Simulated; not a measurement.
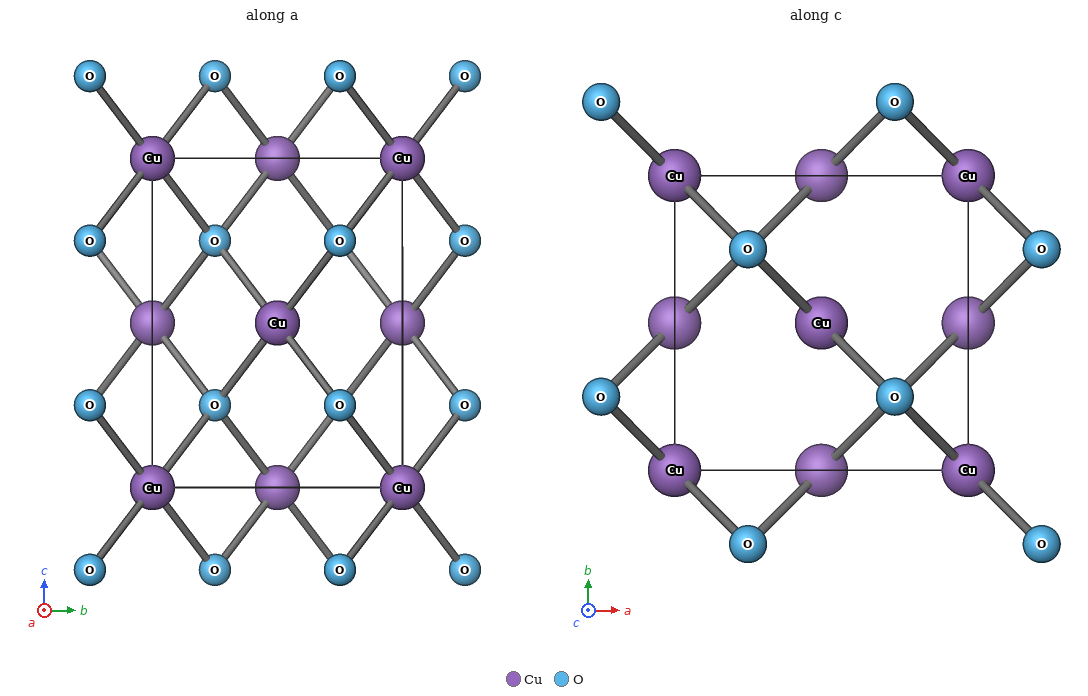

Ball-and-stick representation of a periodic structure, projected along the a axis and along the c axis. The unit cell is drawn as a box. Some neighbours outside the box are added.

CuO, a = 4.09 Å, b = 4.10 Å, c = 5.40 Å, α = 90.00°, β = 90.00°, γ = 90.00°.

Setup: DFT PBEsol, scalar-relativistic, plane waves, PAW; a kinetic-energy cutoff of 420 eV, k-mesh 10×10×8, Gaussian smearing of 0.1 eV, no spin polarisation.

**Metal or not?**

No gap: in this calculation bands cross the Fermi level.

**What pressure does the calculation give for this cell?**

The computed pressure is -11.1 GPa (stretched: it would shrink). The stress isn't hydrostatic: its largest component is 19.3 GPa in size.

The structure comes from a structure listed in the Materials Project. Later steps of the study changed the cell or its atoms. It went into a calculation with the program.

At this level of theory the cell isn't at rest (stretched, at -11 GPa), so its distances can differ from those at equilibrium, the more so the softer the solid.

The PBEsol single point behind this (8 atoms in its input) took 35 s of wall time on one thread of Intel Xeon Platinum 8375C (Ice Lake), with a peak memory of 0.89 GiB. The host was shared with other jobs. The program was a development build.
